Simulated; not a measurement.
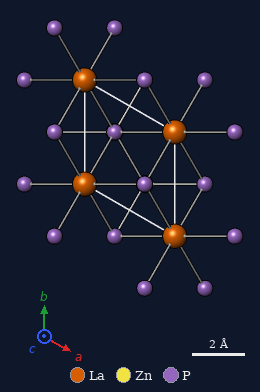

Starting structure of a crystal of LaZn3P3 (built on the database structure type). A ball-and-stick model of the cell of the calculation, seen along the c axis.

Computed with DFT, PBE, plane waves, PAW.

The input:
```yaml
crystal:
  lattice:
    - [4.049012186, 0.0, 0.0]
    - [-2.024506093, 3.5065474133, 0.0]
    - [0.0, 0.0, 20.18381147]
  atoms:
    - { symbol: La, position: [0.0, 0.0, 0.5] }
    - { symbol: La, position: [0.0, 0.0, 0.0] }
    - { symbol: Zn, position: [0.66666667, 0.33333333, 0.25] }
    - { symbol: Zn, position: [0.33333333, 0.66666667, 0.75] }
    - { symbol: Zn, position: [0.66666667, 0.33333333, 0.63115875] }
    - { symbol: Zn, position: [0.33333333, 0.66666667, 0.36884125] }
    - { symbol: Zn, position: [0.33333333, 0.66666667, 0.13115875] }
    - { symbol: Zn, position: [0.66666667, 0.33333333, 0.86884125] }
    - { symbol: P, position: [0.66666667, 0.33333333, 0.08963959] }
    - { symbol: P, position: [0.33333333, 0.66666667, 0.91036041] }
    - { symbol: P, position: [0.33333333, 0.66666667, 0.58963959] }
    - { symbol: P, position: [0.66666667, 0.33333333, 0.41036041] }
    - { symbol: P, position: [0.66666667, 0.33333333, 0.75] }
    - { symbol: P, position: [0.33333333, 0.66666667, 0.25] }
kpoints:
  mp_grid: { grid: [6, 6, 2] }
hamiltonian:
  xc: pbe
scf:
  occupations: { method: fermi_dirac, width: 0.02 }
relax:
  f_tol: 0.005
  cell: {}
output:
  write_density: true
  write_potential: true
  elf: true
  volumetric_format: npy
```

Question: Predict the outcome.

Answer: The largest moves relative to the cell, 0.014 Å, are those of P9, P10, P11 and P12. P9 goes along −c. By element the largest moves are P 0.014 Å, Zn 0.013 Å. La stays in place. The volume changes by +1.6 %, with a = b 4.049 → 4.075 Å (+0.6 %), c 20.184 → 20.235 Å (+0.3 %). Some distances before and after: Zn5–P13 2.399 → 2.418 Å, Zn5–P11 2.483 → 2.499 Å, Zn3–P14 2.338 → 2.353 Å, La1–P11 2.956 → 2.962 Å. The space group stays P6_3/mmc (No. 194). Over 3 accepted moves (4 points after the start) the energy falls by 1.4 meV per atom. The largest force component goes from 0.071 to 0.0018 eV/Å. The pressure goes from 1.12 to −0.02 GPa. The SCF was repeated once at an unchanged geometry on a basis and grid sized afresh for the cell, which shifted the energy by 0.1 meV per atom at most. The run took 38 s on 1 × NVIDIA H100 80GB HBM3 with 2 threads of AMD EPYC 7R13 Processor (Zen 3), on a shared host, peak memory 1.4 GiB.
